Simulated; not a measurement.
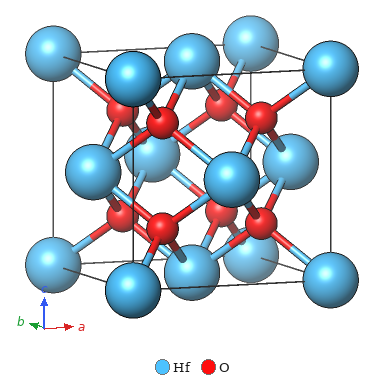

System: HfO₂, space group Fm-3m (No. 225). The picture shows the conventional cell.

The given structure:
```yaml
crystal:
  lattice:
    - [0.00000, 2.54881, 2.54881]
    - [2.54881, 0.00000, 2.54881]
    - [2.54881, 2.54881, 0.00000]
  atoms:
    - { symbol: Hf, position: [0.00000, 0.00000, 0.00000] }
    - { symbol: O, position: [0.25000, 0.25000, 0.25000] }
    - { symbol: O, position: [0.75000, 0.75000, 0.75000] }
```

One of the inputs:
```
crystal:
  lattice:
    - [0.0, 2.5740431025, 2.5740431025]
    - [2.5740431025, 0.0, 2.5740431025]
    - [2.5740431025, 2.5740431025, 0.0]
  atoms:
    - { symbol: Hf, position: [0.0, 0.0, 0.0] }
    - { symbol: O, position: [0.25, 0.25, 0.25] }
    - { symbol: O, position: [0.75, 0.75, 0.75] }
basis:
  ecutwfc: 420
kpoints:
  mp_grid: { grid: [8, 8, 8] }
hamiltonian:
  xc: pbe
scf:
  occupations: { method: gaussian, width: 0.02 }
output:
  forces: true
  stress: true
  eigenvalues: true
```

Launched with:
```bash
dft run input.yaml --threads 1 --pin off --max-ram 2560MiB --backend cpu --events-out ev --progress --plain --runs-dir out
```

Method: third-order Birch-Murnaghan fit to density functional energies at scaled volumes of the given relaxed cell, shape and atoms relaxed at each volume (as far as symmetry leaves them free); energies count from the fitted minimum; plane waves with PAW datasets, Γ-centred k mesh. Level: PBE, no spin polarisation.

- wave cutoff: 420 eV
- k mesh: 8×8×8
- occupations: Gaussian
- smearing width: 0.02 eV

Describe the result: the energy above the minimum, pressure and gap on the k mesh against volume. The volume takes the values 10.376, 10.708, 11.039, 11.370, 11.701 Å³/atom.

A third-order Birch–Murnaghan fit gives V0 = 11.04 Å³/atom, B0 = 246 GPa and B′ = 4.2. The energy above the minimum is 33.9 meV/atom at volume 10.376 Å³/atom and 27.5 meV/atom at 11.701 Å³/atom; the lowest computed point is at volume 11.039 Å³/atom (0.0 meV/atom). The pressure falls from 17.32 GPa at volume 10.376 Å³/atom to −12.68 GPa at 11.701 Å³/atom, and changes sign near 11.04 Å³/atom. The gap on the k mesh stays open and runs from 3.894 eV at volume 10.376 Å³/atom to 3.601 eV at 11.701 Å³/atom.

| volume (Å³/atom) | energy above the minimum (meV/atom) | pressure (GPa) | gap on the k mesh (eV) |
| --- | --- | --- | --- |
| 10.376 | 33.9 | 17.32 | 3.894 |
| 10.708 | 8.0 | 7.98 | 3.821 |
| 11.039 | 0.0 | 0.00 | 3.746 |
| 11.370 | 7.2 | −6.83 | 3.674 |
| 11.701 | 27.5 | −12.68 | 3.601 |

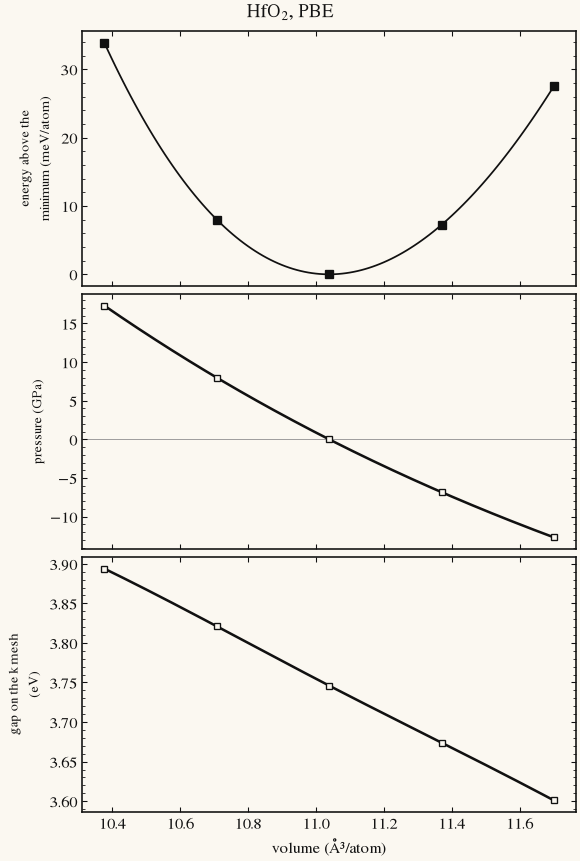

Run times: 4 of the runs behind this (PBE single point; inputs of 3 atoms) needed 0.72 to 0.92 s of wall time each, on one thread of Intel Xeon 6975P-C (Granite Rapids). The hosts were shared, and the program was a development build.
